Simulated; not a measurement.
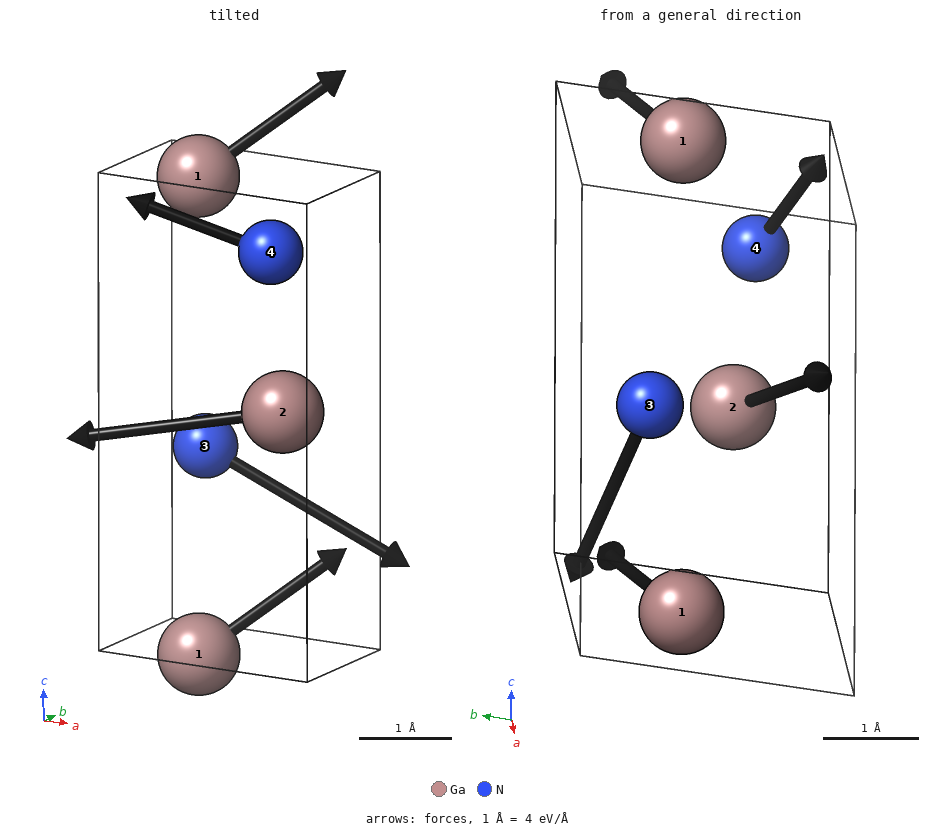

Drawn in the spheres-only manner and seen slightly off an axis and from a general direction. Thin lines show the simulation cell, with boundary atoms drawn in all their periodic places. The arrows are the computed forces on the atoms.

System: GaN. The numbers come from DFT PBE, scalar-relativistic, plane waves, PAW, using wavefunction cutoff 420 eV, k-point mesh 12×12×6, Gaussian smearing of 0.05 eV, no spin polarisation.

> Is the structure at rest?

No. The atoms still feel forces of up to about 9.3 eV/Å, far above a usual threshold of 0.01 to 0.03 eV/Å.

> List the mean force on each species.

Mean magnitudes: about Ga 7.3 eV/Å, N 7.4 eV/Å.

Starting structure: a structure as deposited in the Crystallography Open Database. The cell was then strained or its atoms displaced on purpose. A calculation with the program used it as input.

The PBE single point behind this (4 atoms in its input) took 6.8 s (wall time) on 2 threads of AMD EPYC 9R45 (Zen 5), with a peak memory of 0.74 GiB. The host was shared with other jobs. The program was a development build.
